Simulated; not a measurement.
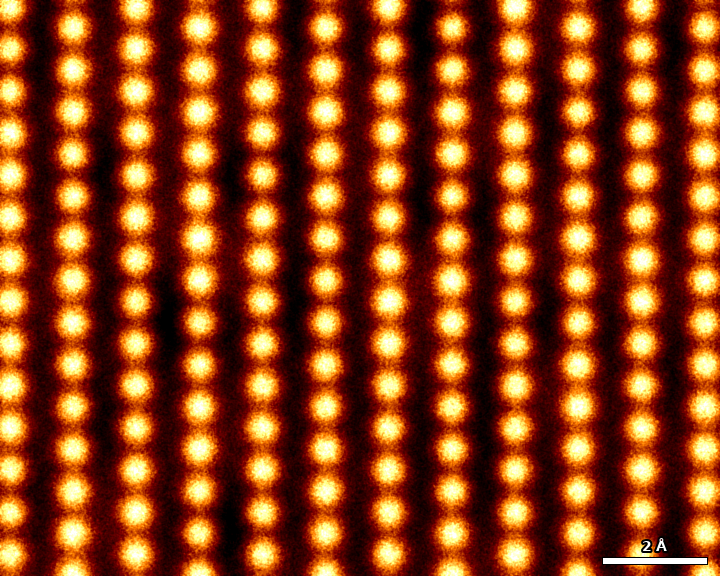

HAADF-like image of Fe (Fm-3m, No. 225). The image is simulated as a sum over atoms of Z^1.6, blurred by a 0.53 Å probe (no channelling). Shot noise and the speckle of an amorphous layer were added. Structure used: the input geometry of an electronic-structure calculation (not necessarily at equilibrium).

```cif
data_structure
_symmetry_space_group_name_H-M 'Fm-3m'
_symmetry_Int_Tables_number 225
_cell_length_a 3.4750
_cell_length_b 3.4750
_cell_length_c 3.4750
_cell_angle_alpha 90.000
_cell_angle_beta 90.000
_cell_angle_gamma 90.000
_cell_volume 41.96
loop_
_atom_site_label
_atom_site_type_symbol
_atom_site_symmetry_multiplicity
_atom_site_Wyckoff_symbol
_atom_site_fract_x
_atom_site_fract_y
_atom_site_fract_z
_atom_site_occupancy
Fe1 Fe 4 a 0.00000 0.00000 0.00000 1
```

Which beam direction gives this image, [221], [210] or [111]? (Directions equivalent by symmetry count as one.)

[221]. The projected cells are 0.82 × 1.30 Å, 108° for [221]; 0.78 × 1.74 Å, 90° for [210]; 1.42 × 1.42 Å, 120° for [111], and the image repeats as the [221] one does.

The run behind this (2 atoms in its input) took 18 s (wall time) on 2 threads (processor not recorded). The program was a development build.
